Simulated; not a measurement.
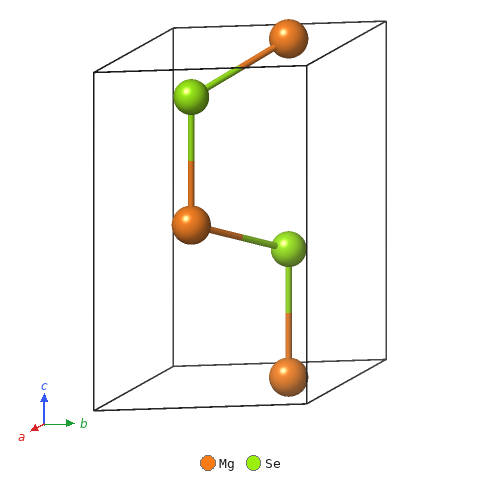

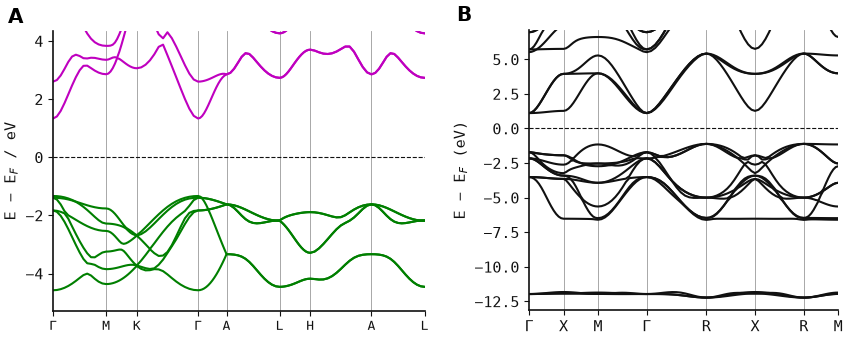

The first picture shows a structure, the second two computed band structures of different materials (energies from the Fermi level, put mid-gap where there is a gap). The structure was calculated with DFT, PBE, PAW with the program's default frozen-core files, scalar-relativistic, no spin polarisation.

> Which plot belongs to the structure shown?

A. The structure is MgSe, space group P6_3mc (No. 186), 4 atoms in the cell, and the calculation gives a gap of 2.7 eV. The other plot: B is KTaO3, space group Pm-3m (No. 221), 5 atoms in the cell (PBE, gap 2.2 eV).

Run times: of two timed runs behind this (inputs of 4 to 5 atoms), the shorter took 54 s of wall time and the longer 55 s, on 1 to 2 threads of Arm Neoverse V1. The hosts were shared, so the times are rough. The program was a development build.
